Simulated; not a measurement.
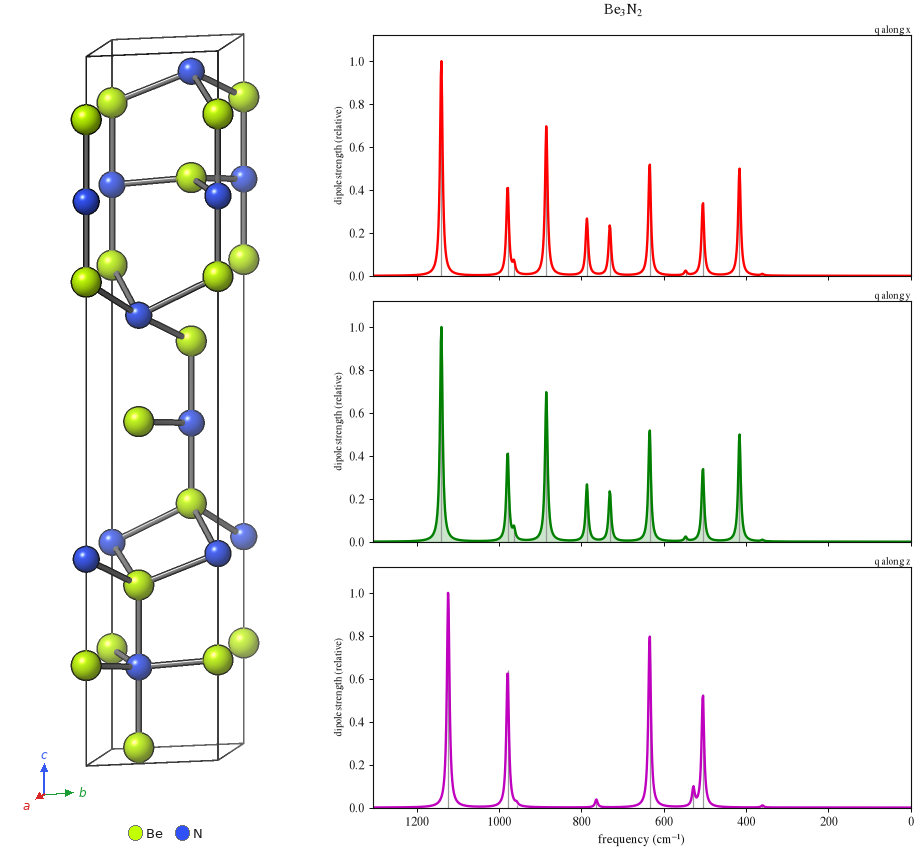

Method: optical phonons of an insulator on the approach to the zone centre along x, y and z with the field of polar modes, imaginary frequencies are negative; plane waves with PAW datasets. Level: PBEsol, no spin polarisation.

| setting | value |
| --- | --- |
| wave cutoff | 420 eV |
| k mesh | 9×9×9 |
| occupations | fixed |
| pressure | 8 GPa |

Structure:
```yaml
crystal:
  lattice:
    - [1.40245, 0.80970, 4.78727]
    - [-1.40245, 0.80970, 4.78727]
    - [0.00000, -1.61941, 4.78727]
  atoms:
    - { symbol: Be, position: [0.85846, 0.85846, 0.85846] }
    - { symbol: Be, position: [0.31789, 0.31789, 0.31789] }
    - { symbol: Be, position: [0.08885, 0.08885, 0.08885] }
    - { symbol: N, position: [0.20433, 0.20433, 0.20433] }
    - { symbol: N, position: [0.70856, 0.70856, 0.70856] }
```

Figure. Polar optical modes, transverse and longitudinal, for each direction of approach to the zone centre for Be₃N₂, space group R3m (No. 160). Lines are broadened by Lorentzians of 7.5 cm⁻¹ full width; each panel is scaled to its strongest line. The conventional cell is drawn beside the plot.

Along x the polar lines lie at 416.1, 505.0, 634.2, 730.8, 786.5, 885.1, 963.5, 979.0, 1140.0 cm⁻¹; along y the polar lines lie at 416.1, 505.0, 634.2, 730.8, 786.5, 885.1, 963.5, 979.0, 1140.0 cm⁻¹; along z the polar lines lie at 505.0, 528.0, 634.2, 763.6, 979.0, 1123.3 cm⁻¹ (lines above 2 % of the strongest).

Caveats: odd k mesh can miss points on the zone edge.

The PBEsol phonon run behind this needed 2.6 min on one thread (processor not recorded). The program was a development build.
